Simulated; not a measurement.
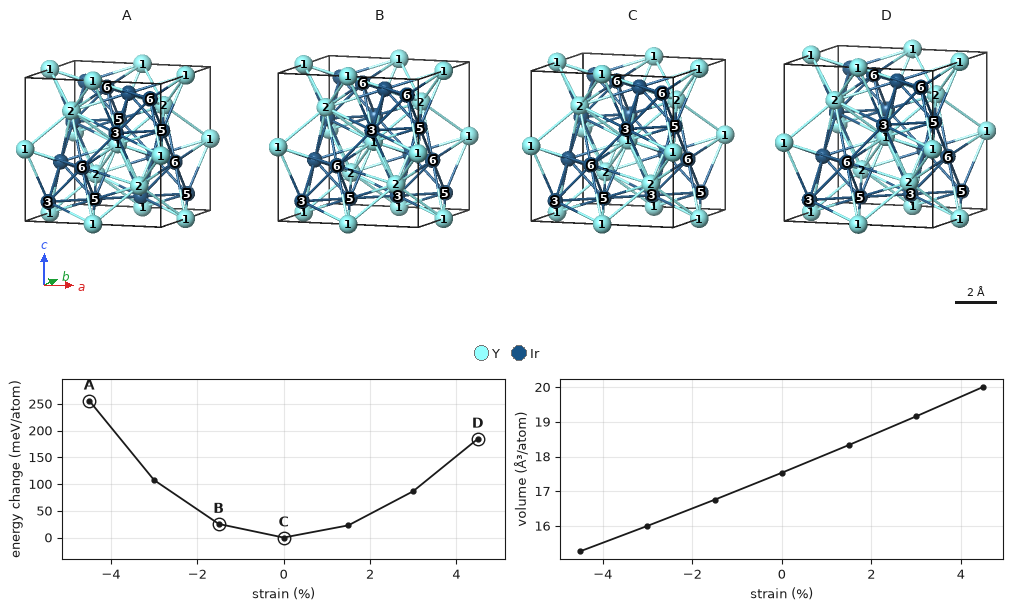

Members of a series of calculations on solid YIr₂ (set up in Fd-3m), marked on the first curve. A ball-and-stick model of the conventional cell (4 times the calculation's cell), seen slightly off an axis. Lengths and directions refer to the drawn axes.

Computed with DFT PBEsol, scalar-relativistic, plane waves, PAW. (plane-wave cutoff 420 eV; k-point mesh 8 × 8 × 8; occupations gaussian; smearing width 0.1 eV; no spin polarisation)

Question: Which kind of strain is it, and how does the structure respond?

Answer: Equal strain along all axes, cell held, atoms relaxed. A (strain −4.5 %): energy change 256 meV/atom, volume 15.27 Å³ per atom. B (strain −1.5 %): energy change 25.4 meV/atom, volume 16.75 Å³ per atom. C (strain 0.0 %): energy change 0.0 meV/atom, volume 17.53 Å³ per atom. D (strain 4.5 %): energy change 185 meV/atom, volume 20.00 Å³ per atom. The rest compares A with D. The volume changes by +31.0 %, with a = b = c 7.156 → 7.830 Å (+9.4 %). Near-neighbour distances before and after: Y–Y 3.099 → 3.391 Å, Ir–Y 2.967 → 3.246 Å, Ir–Ir 2.530 → 2.768 Å.

Timing: 7 of the runs behind this (PBEsol single point; inputs of 6 atoms) needed 3.3 to 4.2 s of wall time each (median 3.7 s), on one thread of Intel Xeon 6975P-C (Granite Rapids). Launch command: `dft run input.yaml --threads 1 --pin off --max-ram 2560MiB --backend cpu --events-out ev --progress --plain --runs-dir out`. The hosts were shared, and the program was a development build.
